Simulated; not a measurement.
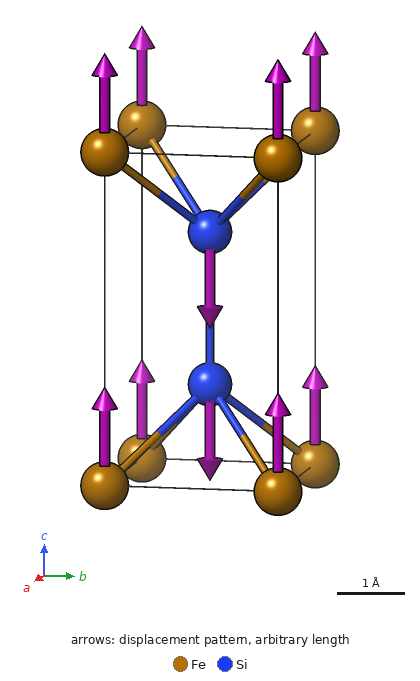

One vibrational mode of crystalline FeSi₂ at the zone centre. The purple arrows give the relative displacements of the atoms. A ball-and-stick model of the cell of the calculation, seen slightly off an axis.

These are results of DFT PBEsol, scalar-relativistic, plane waves, PAW, not measurements. (plane-wave cutoff 420 eV; k-point mesh 16 × 16 × 8; occupations fermi dirac; smearing width 0.15 eV; no spin polarisation)

The frequencies depend somewhat on the k-mesh and the smearing.

Question: Describe the mode and give its frequency.

Answer: This is the A₂u mode at 10.9 THz, optical level 3 of 4, counted from below, infrared-active by symmetry. The Fe sublattice moves against the Si sublattice, along c; the kinetic energy is shared as Fe 50 %, Si 50 %. In this calculation the crystal has no gap, so free carriers would screen its infrared response.

Limits of the set-up: an element that often carries a moment was run without spin polarisation.

Time and hardware: a run of the PBEsol phonon calculation behind this took 2.3 min of wall time on one thread of Arm Neoverse V1, with a peak memory of 1 GiB. The host was shared, and the program was a development build.
